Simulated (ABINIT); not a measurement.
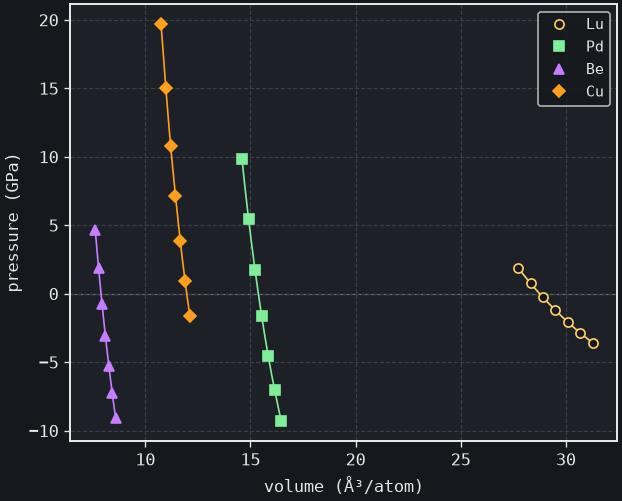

Computed with ABINIT 10.8.3: plane-wave DFT, no spin polarisation; energies at scaled volumes of the given cell, shape and fractions fixed, counted from the fit's minimum, third-order Birch-Murnaghan fit. Level: PBE.

occupations Fermi–Dirac; smearing width 0.05 eV; potentials JTH PAW PBE v2.0.

Figure. Pressure against volume, with one curve for each element, for Be, Cu, Lu and Pd (all in space group P6_3/mmc (No. 194)).

Settings that differ: Lu: wave cutoff 626 eV, k mesh 9×9×5; Pd: wave cutoff 599 eV, k mesh 11×11×6; Be: wave cutoff 517 eV, k mesh 13×13×8; Cu: wave cutoff 707 eV, k mesh 12×12×7.

The fitted equilibrium volumes, smallest first, are Be 7.913, Cu 11.981, Pd 15.382, Lu 29.039 Å³/atom. The fitted bulk moduli, smallest first, are Lu 48.3, Be 123.5, Cu 139.5, Pd 163.1 GPa. For Lu, the pressure falls from 1.90 GPa at volume 27.73 Å³/atom to −3.58 GPa at 31.27 Å³/atom, and changes sign near 28.76 Å³/atom. For Pd, the pressure falls from 9.83 GPa at volume 14.60 Å³/atom to −9.31 GPa at 16.46 Å³/atom, and changes sign near 15.38 Å³/atom. For Be, the pressure falls from 4.68 GPa at volume 7.6192 Å³/atom to −9.10 GPa at 8.5918 Å³/atom, and changes sign near 7.90 Å³/atom.

Limits of the calculation: pressures at fixed basis lie under the slope of the energies; the atomic fractions, and in a volume scan the shape, are frozen while scaling, which makes layered, chain and framework solids too stiff.

Input of one of the runs behind the figure:
```
# Datasets: one volume each
ndtset 7
getwfk -1
scalecart1 3*0.9795861087
scalecart2 3*0.9864848297
scalecart3 3*0.9932883884
scalecart4 3*1.0000000000
scalecart5 3*1.0066227096
scalecart6 3*1.0131594038
scalecart7 3*1.0196128224

# Pseudopotentials
pp_dirpath "./"
pseudos "Be.GGA_PBE-JTH.xml"

# Structure
acell 3*1.0
rprim
     4.3185911126     0.0000000000     0.0000000000
    -2.1592955563     3.7400096121     0.0000000000
     0.0000000000     0.0000000000     6.7731563759
ntypat 1
znucl 4
natom 2
typat 1 1
xred
     0.6666666667     0.3333333333     0.7500000000
     0.3333333333     0.6666666667     0.2500000000

# Plane-wave basis
ecut 517.016339 eV
pawecutdg 38.0

# k points
kptopt 1
ngkpt 13 13 8
nshiftk 1
shiftk 0.0 0.0 0.0

# Exchange and correlation
ixc 11

# Bands and occupations
nband 8
occopt 3
tsmear 0.00183747

# SCF cycle
nstep 100
tolvrs 1.0e-9

# Output
iomode 3
prtwf 1
prtden 0
prteig 0
prtebands 0
```

Command:
```bash
abinit run.abi > log 2>&1
```

Timing: 4 timed runs behind this (PBE equation of state; inputs of 2 atoms) took 37 s to 14 min of wall time each, on one thread of various AMD EPYC, Arm Neoverse and Intel Xeon processors. The hosts were shared, so the times are rough.
